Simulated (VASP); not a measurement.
**AlRu: a changed input and its effect**

System: AlRu (Pm-3m, 2 atoms in the cell).
Method of the first run: Kohn-Sham DFT of a periodic cell, PBEsol, VASP PAW PBE potentials, recommended, no spin polarisation (VASP 6.6.1).

The structure derives from an entry of the Crystallography Open Database. 

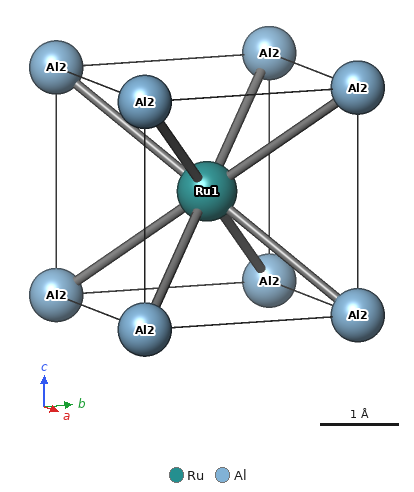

The structure as given in the input (ball-and-stick view of the cell of the calculation, seen slightly off an axis; atoms are numbered from 1 in the order of the input). Near neighbours in the crystal (not all of them lie inside the picture): Ru has 8 Al at 2.59 Å; Al has 8 Ru at 2.59 Å.

INCAR, the first run:
```
PREC     = Accurate       # precision mode
ENCUT    = 600            # plane-wave cutoff, eV
EDIFF    = 1E-6           # SCF threshold, eV
ISMEAR   = -1             # smearing method
SIGMA    = 0.05           # smearing width, eV
LREAL    = F              # projectors in reciprocal space
LASPH    = T              # aspherical terms in the spheres
NELM     = 80             # most SCF steps
ALGO     = Normal         # electronic algorithm
ISIF     = 3              # what is computed and relaxed
LWAVE    = F              # write WAVECAR
LCHARG   = F              # write CHGCAR
GGA      = PS             # functional
IBRION   = 2              # ionic algorithm
NSW      = 40             # ionic steps
EDIFFG   = -0.01          # ionic threshold
```

KPOINTS, the first run:
```
Automatic mesh
0
Gamma
  9 9 9
```

POSCAR, the first run:
```
AlRu
1.0
    2.9916000000      0.0000000000      0.0000000000
    0.0000000000      2.9916000000      0.0000000000
    0.0000000000      0.0000000000      2.9916000000
Ru Al
1 1
Direct
    0.5000000000      0.5000000000      0.5000000000
    0.0000000000      0.0000000000      0.0000000000
```

Launched with:
```bash
cat potpaw_PBE.64/Ru_pv/POTCAR potpaw_PBE.64/Al/POTCAR > POTCAR
mpirun -np 1 vasp_std > vasp.out
```

Hardware: 1 thread of AMD EPYC (Zen 3), 360 GiB of memory available, shared host.

OSZICAR and lines of OUTCAR (the first run):
```
N       E                     dE             d eps       ncg     rms          rms(c)
DAV:   1     0.125859724399E+03    0.12586E+03   -0.10387E+04   840   0.149E+03
DAV:   2    -0.138429828725E+02   -0.13970E+03   -0.13401E+03   884   0.372E+02
DAV:   3    -0.163177363218E+02   -0.24748E+01   -0.24266E+01   988   0.512E+01
DAV:   4    -0.163382985145E+02   -0.20562E-01   -0.20557E-01   956   0.480E+00
DAV:   5    -0.163386826623E+02   -0.38415E-03   -0.38414E-03   964   0.647E-01    0.132E+01
DAV:   6    -0.156275492378E+02    0.71113E+00   -0.42813E+00   884   0.236E+01    0.238E+00
DAV:   7    -0.155428400448E+02    0.84709E-01   -0.34543E-01   892   0.701E+00    0.206E+00
[...]
   2 F= -.15514931E+02 E0= -.15507836E+02  d E =0.676964E-02
       N       E                     dE             d eps       ncg     rms          rms(c)
DAV:   1    -0.157497468517E+02   -0.23482E+00   -0.31560E+00   864   0.255E+01    0.403E+00
DAV:   2    -0.155608341667E+02    0.18891E+00   -0.14523E+00   880   0.142E+01    0.168E+00
DAV:   3    -0.155261711474E+02    0.34663E-01   -0.10175E-01   880   0.377E+00    0.302E-01
DAV:   4    -0.155259361355E+02    0.23501E-03   -0.71312E-03   880   0.579E-01    0.957E-02
DAV:   5    -0.155259432634E+02   -0.71279E-05   -0.57994E-04   972   0.293E-01    0.571E-02
DAV:   6    -0.155259683452E+02   -0.25082E-04   -0.52267E-05   960   0.800E-02    0.102E-02
DAV:   7    -0.155259675898E+02    0.75542E-06   -0.67061E-06   984   0.275E-02
   3 F= -.15525968E+02 E0= -.15518651E+02  d E =-.426698E-02
[... from OUTCAR:]
  free energy    TOTEN  =       -15.52596759 eV
  energy without entropy =      -15.51133352  energy(sigma->0) =      -15.51865056
 E-fermi :  10.7335     XC(G=0): -12.7684     alpha+bet :-19.6188
  free  energy   TOTEN  =       -15.5259675898 eV
  energy  without entropy=      -15.5113335240  energy(sigma->0) =      -15.51865056
```

The input of the second run differs as follows (lines with − go, lines with + come):
```diff
-NELM     = 80             # most SCF steps
+NELM     = 60             # most SCF steps
-GGA      = PS             # functional
+GGA      = PE             # functional
-EDIFFG   = -0.01          # ionic threshold
+EDIFFG   = -0.02          # ionic threshold
```

Predict how the results change.

The total energies belong to different methods, so their difference says nothing on which is more stable or more accurate. The volume per atom goes from 13.18 to 13.55 Å³. The functional changes from PBEsol to PBE. The number of SCF iterations is the same.

OSZICAR and lines of OUTCAR (the second run):
```
N       E                     dE             d eps       ncg     rms          rms(c)
DAV:   1     0.127180762424E+03    0.12718E+03   -0.10399E+04   840   0.149E+03
DAV:   2    -0.124794309601E+02   -0.13966E+03   -0.13399E+03   884   0.372E+02
DAV:   3    -0.149356434056E+02   -0.24562E+01   -0.24087E+01   984   0.512E+01
DAV:   4    -0.149562772137E+02   -0.20634E-01   -0.20628E-01   964   0.482E+00
DAV:   5    -0.149566661839E+02   -0.38897E-03   -0.38896E-03   964   0.654E-01    0.122E+01
DAV:   6    -0.143503184170E+02    0.60635E+00   -0.36903E+00   884   0.221E+01    0.232E+00
DAV:   7    -0.142772634385E+02    0.73055E-01   -0.30133E-01   892   0.654E+00    0.205E+00
[...]
   2 F= -.14257065E+02 E0= -.14249027E+02  d E =0.324938E-02
       N       E                     dE             d eps       ncg     rms          rms(c)
DAV:   1    -0.143844771940E+02   -0.12741E+00   -0.17433E+00   864   0.186E+01    0.311E+00
DAV:   2    -0.142774438617E+02    0.10703E+00   -0.73127E-01   876   0.101E+01    0.122E+00
DAV:   3    -0.142627858389E+02    0.14658E-01   -0.50144E-02   872   0.263E+00    0.276E-01
DAV:   4    -0.142626740896E+02    0.11175E-03   -0.29462E-03   872   0.498E-01    0.961E-02
DAV:   5    -0.142627135593E+02   -0.39470E-04   -0.90269E-05  1008   0.966E-02    0.370E-02
DAV:   6    -0.142627309691E+02   -0.17410E-04   -0.77061E-06   928   0.276E-02    0.693E-03
DAV:   7    -0.142627316363E+02   -0.66716E-06   -0.45036E-07   568   0.721E-03
   3 F= -.14262732E+02 E0= -.14254901E+02  d E =-.241725E-02
[... from OUTCAR:]
  free energy    TOTEN  =       -14.26273164 eV
  energy without entropy =      -14.24707006  energy(sigma->0) =      -14.25490085
 E-fermi :  10.4693     XC(G=0): -12.5080     alpha+bet :-19.0928
  free  energy   TOTEN  =       -14.2627316363 eV
  energy  without entropy=      -14.2470700615  energy(sigma->0) =      -14.25490085
```

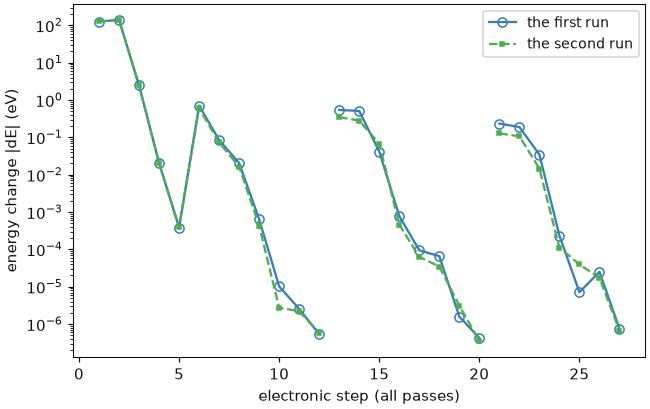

Convergence of the two runs: energy change |dE| against the electronic step. A break in a curve parts two SCF passes. The first run takes 27 steps in all, and the second run takes 27.

The two runs side by side:

| quantity | the first run | the second run |
| --- | --- | --- |
| outcome | converged | converged |
| free energy per atom (eV) | −7.7630 | −7.1314 |
| energy per atom, smearing taken to zero (eV) | −7.7593 | −7.1275 |
| gap on the mesh (eV) | 0.00 | 0.00 |
| pressure (GPa) | −0.03 | −0.02 |
| volume per atom (Å³) | 13.18 | 13.55 |
| largest force (eV/Å) | 0.000 | 0.000 |
| SCF iterations | 27 | 27 |
| irreducible k-points | 35 | 35 |

Wall-clock times with 2 atoms in the input: PBE cell relaxation, 38 s; PBEsol cell relaxation, 39 s. They ran on one MPI rank of AMD EPYC 7R43 (Zen 3). Each time covers all that its run computed. The machines were shared, so the times are rough.
